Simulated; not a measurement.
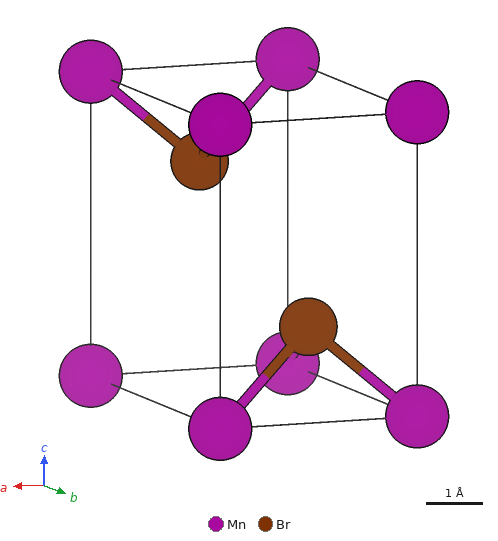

Structure drawing (ball-and-stick), viewed from a general direction. The box is the conventional unit cell; atoms on or close to its faces, edges and corners are drawn wherever they repeat.

Cell parameters: a = 3.62 Å, b = 3.62 Å, c = 5.86 Å, α = 90.00°, β = 90.00°, γ = 120.00°.

Pairs joined by sticks: Br–Mn up to 3.22 Å (cut-off distances).

> Formula?

MnBr2. The cell holds 1 Mn, 2 Br, counting shared atoms by their share.

> Identify the space group.

P-3m1 (No. 164), with Mn on 1a and Br on 2d.

> Which known structure type is this?

Cadmium iodide (CdI₂, 1T) type.

> Give the coordination environment of Br.

Each Br has three Mn in a trigonal pyramidal arrangement at about 2.6 Å.

> How far does the bonding extend?

The contacts within bonding distance build MnBr2 layers parallel to (001).

Starting structure: a structure as deposited in the Crystallography Open Database. The cell was then strained or its atoms displaced on purpose. It was run through an electronic-structure code as a DFT input.

At this level of theory the cell isn't at rest (forces up to 0.9 eV/Å), so its distances can differ from those at equilibrium, the more so the softer the solid.

Run time: the run behind this (3 atoms in its input) took 4.3 s of wall time on 2 threads of Arm Neoverse V1, with a peak memory of 0.5 GiB. Command: `dft run input.yaml --threads 2 --pin off --max-ram 6144MiB --backend cpu --events-out ev --progress --plain --runs-dir out`. The host was shared, so the time is rough. The program was a development build.
